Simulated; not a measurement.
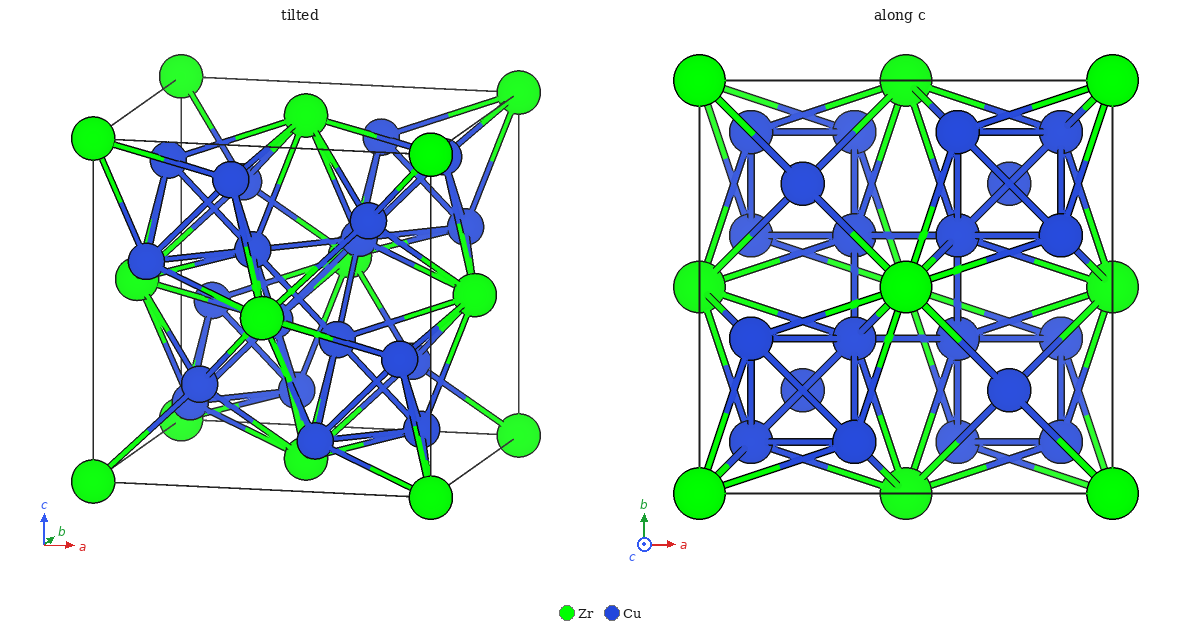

Structure drawing (ball-and-stick), viewed slightly off an axis and along the c axis. The edges of the conventional unit cell are marked.

- The structure is one of ZrCu5.
- Space group: F-43m (No. 216). Lattice: face-centred cubic.
- It has 24 atoms to the cell (4 Zr, 20 Cu).
- Zr is coordinated by 16 Cu. Some metal-metal contacts may not be counted.
- The bonds build a three-dimensional framework.

Provenance: a structure as deposited in the Crystallography Open Database. Earlier steps of the study may have refined or changed the cell and positions. A calculation with the program used it as input.

Time and hardware: the run behind this (6 atoms in its input) needed 38 s on 2 threads (processor not recorded). The program was a development build.
